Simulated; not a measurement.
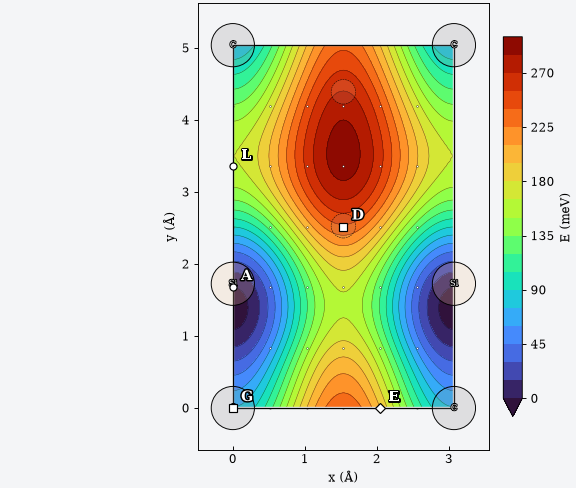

Cu on a SiC(100) slab cut from the P6_3mc phase, its upper half relaxed before the scan (16 atoms of substrate and one adsorbate in a 2 × 1 cell). Cu is moved over the surface cell at a fixed height above a rigid substrate; the origin of the map has the adsorbate above C15; the height is held at 2.80 Å. Places are given modulo a cell vector. The map is drawn in real space over the plane of the surface. Grid: 6 × 6 points; 24 points were computed and 12 follow by symmetry. Places are given in fractions of the 1 × 1 surface cell. All energies are given in meV relative to the lowest grid point. At a fixed height the lowest place need not be the adsorption site. Method: DFT PBE+D3(BJ), scalar-relativistic, plane waves, PAW. Settings: cutoff 420 eV, k-mesh 5×5×1, gaussian smearing 0.05 eV, spin-polarised.

Drawn: filled contours, dots at the grid points, labelled circles for the atoms of the top layer and small ones for the second layer, the outline of one cell of the plane, lettered points. Between grid points the surface is interpolated.

**Is L the lowest point of the computed grid?**

No. L lies 163 meV above the lowest grid point, which is at the top site over a surface Si atom, (0/6, 2/6) of the cell vectors.

**What kind of point is each of E, L: minimum, saddle, maximum or slope?**

E: on a slope; L: saddle point. (In these two coordinates alone; a stationary point may lie a little off the grid point.)

PAW datasets: the set soft_1.

Time and hardware: a run of the calculation behind this (17 atoms in its input) took 30 min on 4 threads of Arm Neoverse V1. Command: `dft run input.yaml --threads 4 --pin off --max-ram 12288MiB --backend cpu --events-out ev --progress --plain --runs-dir out`. The host was shared, so the time is rough. The program was a development build.
